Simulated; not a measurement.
```
C
1.0
     2.45994    0.00000    0.00000
    -1.22997    2.13037    0.00000
     0.00000    0.00000    4.09620
C
4
Cartesian
  0.0000 1.4203 0.2579
  1.2300 0.7101 2.3060
  0.0000 1.4203 1.7902
  1.2300 0.7101 3.8383
```

Space group P6₃/mmc; changed on purpose from its base cell (volume × 0.94, shape and atoms relaxed); computed pressure about 30 GPa in this cell.

Computed with DFT PBE, scalar-relativistic, plane waves, PAW.

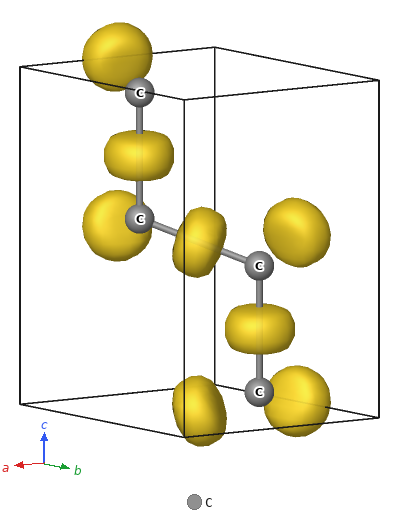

C. Isosurface of the ELF at 0.8 (yellow), seen at an oblique angle. Core shells and regions of very low density are left out. Sticks mark near contacts.

In a PAW calculation such maps are meaningful between the atoms, not at the nuclei.

Q: Where are the electrons localised?

A: The surface consists of eight regions between bonded C–C atoms (shared pairs), counted in one cell of 4 atoms. Regions shared between cells count once.

Values along some short contacts:
C–C (1.51 Å): the ELF peaks at about 0.95 between the atoms (a covalent bond).

Q: Does the calculation make it a metal, or give it a gap?

A: It is gapped, with a Kohn–Sham gap of 3.1 eV at the computed k-points, an upper bound to the gap of this method.

A run of the PBE fixed-volume relaxation behind this (4 atoms in its input) took 4.2 s of wall time on one thread of Arm Neoverse V2, with a peak memory of 0.29 GiB. Launch command: `dft run input.yaml --threads 1 --pin off --max-ram 2560MiB --backend cpu --events-out ev --progress --plain --runs-dir out`. The host was shared with other jobs. The program was a development build.
